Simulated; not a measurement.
SnTePbSe: several calculations on one system

### A change

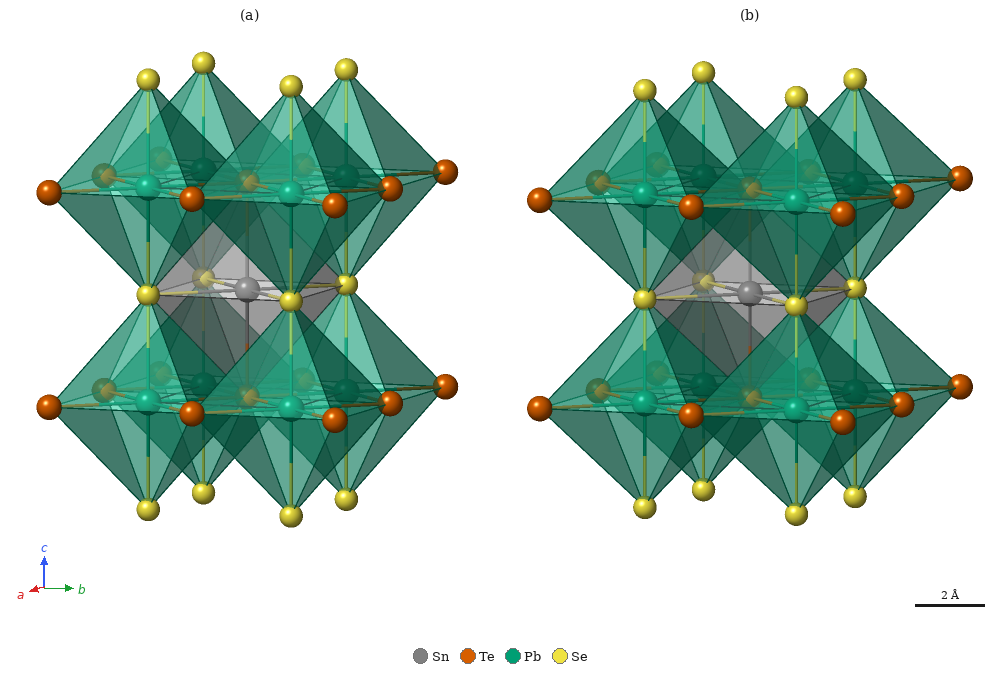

Left: a symmetric starting cell of SnTePbSe. Right: the same structure after one change, at the same scale. A polyhedral model of the cell of the calculation, seen slightly off an axis.

Level of theory: DFT PBEsol, scalar-relativistic, plane waves, PAW. (plane-wave cutoff 420 eV; k-point mesh 10 × 10 × 8; occupations gaussian; smearing width 0.1 eV; no spin polarisation)

**Which change leads from the left to the right?**

The cell is strained by −2.9 % along c and +6.1 % across it (volume +9.2 %), the atoms keeping their fractional coordinates. No relaxation follows. The starting cell wasn't computed here and needn't be at equilibrium, so the pressure needn't be due to the change alone.

**How do the computed properties respond?**

Among the bonded contacts that change: Pb–Te 3.175 → 3.367 Å, Se–Sn 3.175 → 3.367 Å, Sn–Te 3.167 → 3.074 Å, Pb–Se 3.167 → 3.074 Å. The space group stays P4/mmm (No. 123). The pressure is −4.5 GPa (not all of it need come from the change, since the unchanged cell can be under pressure at this level too). The principal stresses (compression positive) are −0.2 GPa along c and −6.6 GPa across it. All forces vanish by symmetry.

### A change

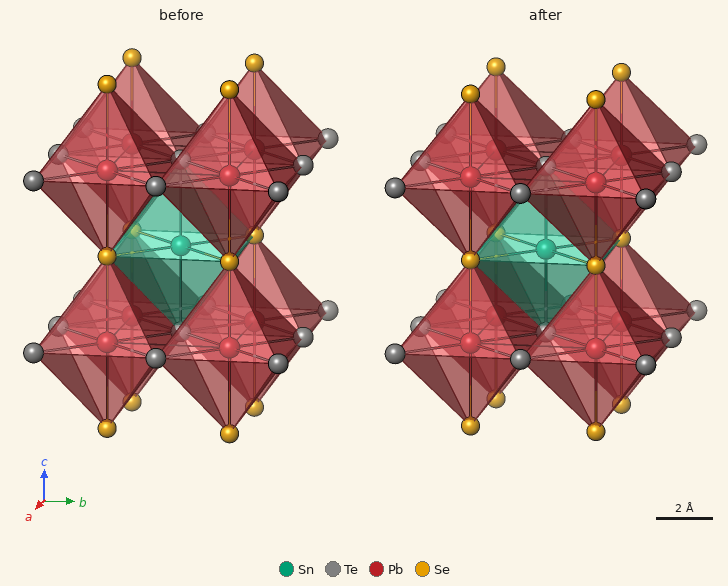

Left: a symmetric starting cell of SnTePbSe. Right: the same structure after one change, at the same scale. Style: polyhedral. Shown: the cell of the calculation, slightly off an axis.

Method: DFT PBEsol, scalar-relativistic, plane waves, PAW. Settings: plane-wave cutoff 420 eV; k-point mesh 10 × 10 × 8; occupations gaussian; smearing width 0.1 eV; no spin polarisation.

Question: What distinguishes the right structure from the left one?

Answer: The cell is strained by −3.5 % along c and +2.5 % across it (volume +1.3 %), the atoms keeping their fractional coordinates. No relaxation follows. The starting cell wasn't computed here and needn't be at equilibrium, so the pressure needn't be due to the change alone.

Question: How do the computed properties respond?

Answer: The pressure is −2.6 GPa (not all of it need come from the change, since the unchanged cell can be under pressure at this level too). The principal stresses (compression positive) are 1.3 GPa along c and −4.5 GPa across it. All forces vanish by symmetry. Near-neighbour distances before and after: Sn–Te 3.167 → 3.055 Å, Pb–Se 3.167 → 3.055 Å, Pb–Te 3.175 → 3.253 Å, Se–Sn 3.175 → 3.253 Å. The space group stays P4/mmm (No. 123).

### Distortion

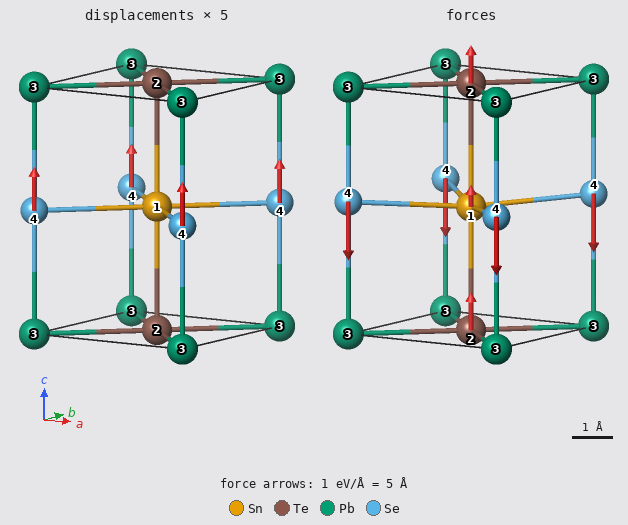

Left: a symmetric starting cell of SnTePbSe, with red arrows for the displacements applied to it. Right: the displaced structure with the computed forces. A ball-and-stick model of the cell of the calculation, seen from a free direction.

All numbers below come from DFT PBEsol, scalar-relativistic, plane waves, PAW. Settings: plane-wave cutoff 420 eV; k-point mesh 8 × 8 × 6; occupations gaussian; smearing width 0.1 eV; no spin polarisation.

Describe the distortion and the response.

Answer. A single atom, Se4, is moved by 0.23 Å along +c. No relaxation follows. The starting cell wasn't computed here and needn't be at equilibrium, so the pressure needn't be due to the change alone. Some distances before and after: Pb–Se 3.167 → 2.942 to 3.392 Å, Se–Sn 3.175 → 3.183 Å. The space group (tolerance 0.01 Å) goes from P4/mmm (No. 123) to P4mm (No. 99). The pressure is −2.3 GPa (not all of it need come from the change, since the unchanged cell can be under pressure at this level too). The principal stresses (compression positive) are −2.0 GPa along c and −2.4 GPa across it. The largest force is 0.3 eV/Å, on Se4, along −c. The forces mostly point back along the displacements (cosine −0.80).

Time and hardware: 3 timed runs behind this (PBEsol single point; inputs of 4 atoms) needed 9.3 to 15 s of wall time each, on one thread (processor not recorded). Launch command: `dft run input.yaml --threads 1 --pin off --max-ram 1331MiB --backend cpu --events-out ev --progress --plain --runs-dir out`. The program was a development build.
